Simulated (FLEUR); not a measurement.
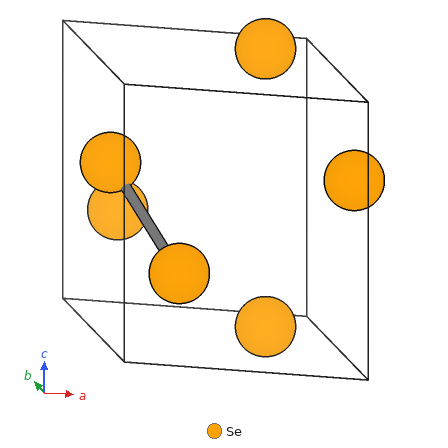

System: Se, space group P3_121 (No. 152). The picture shows the conventional cell.

Starting cell:
```
Se
1.0
     4.36620    0.00000    0.00000
    -2.18310    3.78124    0.00000
     0.00000    0.00000    4.95360
Se
3
Direct
  0.77460 0.77460 0.00000
  0.00000 0.22540 0.66667
  0.22540 0.00000 0.33333
```

Computed with FLEUR MaX-R8.1 (later development tree): all-electron LAPW DFT, no spin polarisation; energies at scaled volumes of the given cell, shape and fractions fixed, counted from the fit's minimum, third-order Birch-Murnaghan fit. Level: PBEsol.

- k mesh: 7×7×6
- occupations: Fermi–Dirac
- smearing width: 0.05 eV
- potentials: all electron
- program settings: basis FLAPW, kmax 4.88 1/bohr

Describe the result: the energy against volume. The volume takes the values 25.63, 26.17, 26.72, 27.26, 27.81, 28.35, 28.90 Å³/atom.

A third-order Birch–Murnaghan fit gives V0 = 27.34 Å³/atom, B0 = 56.3 GPa and B′ = 4.4. The energy is 21.27 meV/atom at volume 25.63 Å³/atom and 14.08 meV/atom at 28.90 Å³/atom; the lowest computed point is at volume 27.26 Å³/atom (0.03 meV/atom), in a single well.

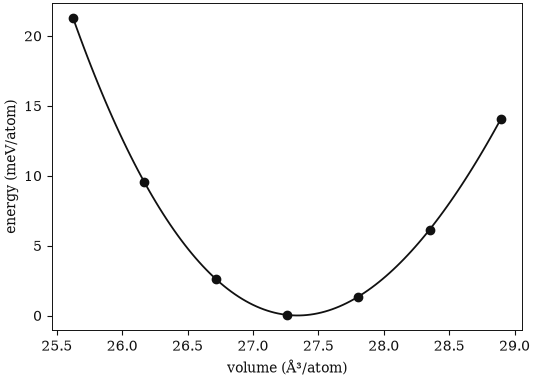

Limits of the calculation: the atomic fractions, and in a volume scan the shape, are frozen while scaling, which makes layered, chain and framework solids too stiff.
